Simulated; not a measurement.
## Electronic structure of VSi35 (cell charge −1, with a compensating background) (cell with a defect) in real space

Input file:

```
crystal:
  lattice:
    - [-5.7769209523, 3.3353068668, -6.3650227274]
    - [5.7769209522, 3.3353068669, -6.3650227274]
    - [1.0e-10, -6.6706137337, -6.3650227274]
  atoms:
    - { symbol: V, position: [0.4232142198, 0.0862353402, 0.4224041522], spin: 2.0 }
    - { symbol: Si, position: [0.756455629, 0.0900332156, 0.0897245329] }
    - { symbol: Si, position: [0.0899457714, 0.4234314136, 0.4231574337] }
    - { symbol: Si, position: [0.7569841773, 0.7562946696, 0.4232182619] }
    - { symbol: Si, position: [0.4234788936, 0.4234320537, 0.0897070651] }
    - { symbol: Si, position: [0.0900048886, 0.0900272812, 0.756156923] }
    - { symbol: Si, position: [0.7568925453, 0.4233699107, 0.7566020533] }
    - { symbol: Si, position: [0.0901092105, 0.7571535426, 0.0898155995] }
    - { symbol: Si, position: [0.4235409313, 0.7562321123, 0.7566993709] }
    - { symbol: Si, position: [0.0325459547, 0.0341099209, 0.3673284624] }
    - { symbol: Si, position: [0.3675971698, 0.0341175134, 0.0322301935] }
    - { symbol: Si, position: [0.703296652, 0.369897861, 0.3673935602] }
    - { symbol: Si, position: [0.3677895504, 0.6987228223, 0.3675095374] }
    - { symbol: Si, position: [0.0345500951, 0.3678771803, 0.0342606785] }
    - { symbol: Si, position: [0.7029492466, 0.0348700077, 0.7026514044] }
    - { symbol: Si, position: [0.3676693807, 0.3698773936, 0.7030138887] }
    - { symbol: Si, position: [0.701358808, 0.7011737228, 0.0341500396] }
    - { symbol: Si, position: [0.0344392512, 0.7011622131, 0.7010353538] }
    - { symbol: Si, position: [0.2962530836, 0.9641018786, 0.2940163256] }
    - { symbol: Si, position: [0.631753564, 0.9655138432, 0.9659039006] }
    - { symbol: Si, position: [0.9664339214, 0.2985243445, 0.2985651905] }
    - { symbol: Si, position: [0.6320512519, 0.6331327062, 0.2984215947] }
    - { symbol: Si, position: [0.2988876146, 0.2985362772, 0.9661647126] }
    - { symbol: Si, position: [0.9661840976, 0.9654856879, 0.6314930678] }
    - { symbol: Si, position: [0.6319377747, 0.2991648993, 0.6316650607] }
    - { symbol: Si, position: [0.9655674142, 0.6322150327, 0.9652320379] }
    - { symbol: Si, position: [0.298710648, 0.633115561, 0.6317626325] }
    - { symbol: Si, position: [0.9083586816, 0.9096626187, 0.2427997728] }
    - { symbol: Si, position: [0.2431193621, 0.9096325287, 0.9080513909] }
    - { symbol: Si, position: [0.5808736498, 0.2484071993, 0.241464861] }
    - { symbol: Si, position: [0.2429031336, 0.5753250617, 0.2426240319] }
    - { symbol: Si, position: [0.9100362008, 0.2429278221, 0.9097499353] }
    - { symbol: Si, position: [0.5804464086, 0.9076488912, 0.5830765102] }
    - { symbol: Si, position: [0.2428518399, 0.24736239, 0.5780944202] }
    - { symbol: Si, position: [0.5765440148, 0.5764403757, 0.9098135602] }
    - { symbol: Si, position: [0.9101032634, 0.5764293456, 0.5762172749] }
  host:
    lattice:
      - [3.8512806348, 0.0, 0.0]
      - [-1.9256403174, 3.3353068669, 0.0]
      - [0.0, 0.0, 6.3650227274]
    atoms:
      - { symbol: Si, position: [0.3333333333, 0.6666666667, 0.0629309403] }
      - { symbol: Si, position: [0.6666666667, 0.3333333333, 0.5629309403] }
      - { symbol: Si, position: [0.3333333333, 0.6666666667, 0.4370690597] }
      - { symbol: Si, position: [0.6666666667, 0.3333333333, 0.9370690597] }
total_charge: -1
basis:
  ecutwfc: 420
  xc_grid: 2
kpoints:
  mp_grid: { grid: [2, 2, 2], shift: [0.5, 0.5, 0.5] }
hamiltonian:
  xc: pbe
scf:
  occupations: { method: gaussian, width: 0.02 }
output:
  forces: true
  stress: false
  eigenvalues: true
  populations: true
  charged_corrections:
    defect_position: [0.42346746, 0.09013413, 0.42346746]
    epsilon: [[12.6179, 0.0, 0.0], [0.0, 12.6179, 0.0], [0.0, 0.0, 13.7065]]
  write_density: true
  write_potential: true
  elf: true
  volumetric_format: npy
magnetization:
  spin_polarized: true
relax:
  adjacent_minimum: "off"
  f_tol: 0.025
  max_steps: 45
```

Launched as:

```sh
dft run input.yaml --threads 4 --pin off --max-ram 10240MiB --backend cpu --events-out ev --progress --plain --runs-dir out
```

The fields are those of the run's last geometry, not of the input's.

Spin-polarised.

Level of theory: DFT PBE, scalar-relativistic, plane waves, PAW.

In a PAW calculation such maps are meaningful between the atoms, not at the nuclei.

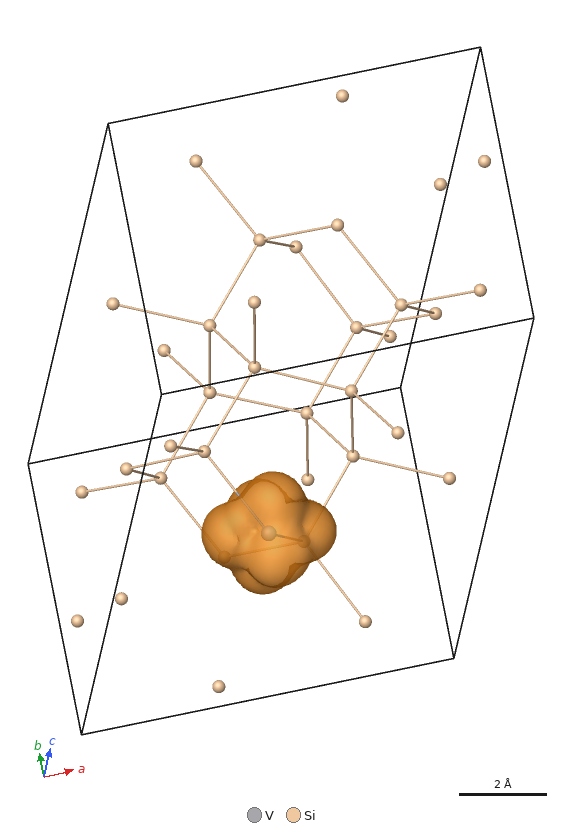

Figure 1. Isosurfaces of the spin density at +0.03 (orange) and −0.03 e/Å³ (purple), seen at an oblique angle. Sticks mark near contacts.

### Which atoms carry the moments, and with what signs?

The largest spin moments sit on V: +1.5 μB in one cell of 36 atoms: a single local moment. The cell of the calculation (36 atoms) carries 2.0 μB of net spin moment. Only one sign reaches the isovalue.

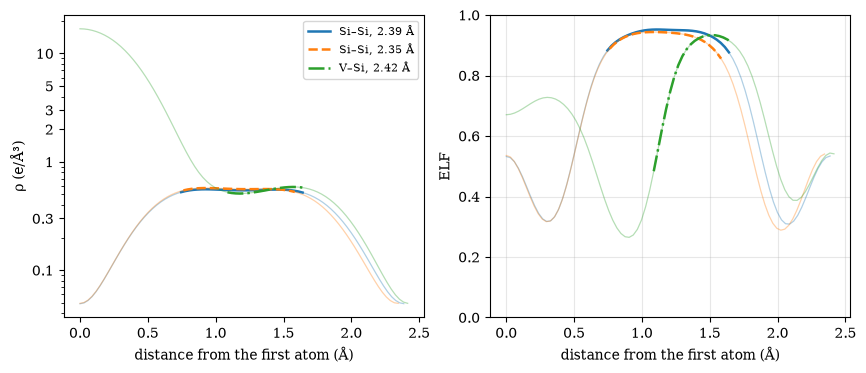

Figure 2. Valence pseudo-density and electron localisation function along straight lines between neighbouring atoms. Thin, pale parts lie inside the atomic spheres.

### What can be read from the curves?

Si–Si (2.39 Å): ρ is about 0.55 e/Å³ halfway; the ELF peaks at about 0.95 between the atoms: a covalent bond.
Si–Si (2.35 Å): ρ at the midpoint is about 0.56 e/Å³; the ELF peaks at about 0.95 between the atoms; localised, covalent bonding.
V–Si (2.42 Å): ρ at the midpoint is about 0.51 e/Å³; the ELF peaks at about 0.95 in the valence shell of Si, 0.9 Å from its nucleus, and is about 0.75 at the midpoint.

### Does the calculation make it a metal, or give it a gap?

It is gapped, with a Kohn–Sham gap of 0.56 eV on the k-point mesh, an upper bound to the gap of this method.

Cost: the PBE relaxation behind this (36 atoms in its input) took 1.9 min of wall time on 4 threads of Arm Neoverse V2, with a peak memory of 2 GiB. The machine was shared, and the program was a development build.
